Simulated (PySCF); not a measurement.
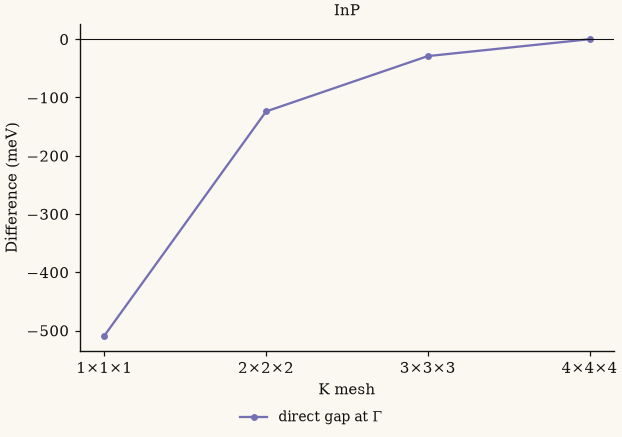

Gaps of zincblende InP, space group F-43m, 2 atoms in the primitive cell (cubic a = 5.861 Å) as the k mesh is raised, all else fixed. The plot shows differences from the last run. Method: BLYP, DZVP-MOLOPT-SR/GTH-PBE (potentials made for PBE), no spin polarisation, no spin-orbit coupling, Fermi-Dirac smearing of 0.05 eV (PySCF).

Q: How well are these gaps converged with the k mesh?

A: The direct gap at Γ starts −509 meV from the last run and still moves by 29 meV in the last step, from 3×3×3 to 4×4×4.

```csv
k mesh,direct gap at Γ (eV)
1×1×1,0.122
2×2×2,0.507
3×3×3,0.602
4×4×4,0.631
```

The potentials were made for another functional. The basis of atomic orbitals isn't converged, which shifts gaps and empty levels. Spin-orbit coupling is left out, which matters for In. LDA, GGA and most meta-GGA functionals understate gaps.

Run times: 4 timed runs behind this took 4.2 to 8.2 min of wall time each, on 2 threads of Intel Xeon at 2.5 GHz (Skylake/Cascade Lake). The hosts were shared with other jobs, which can slow a run.
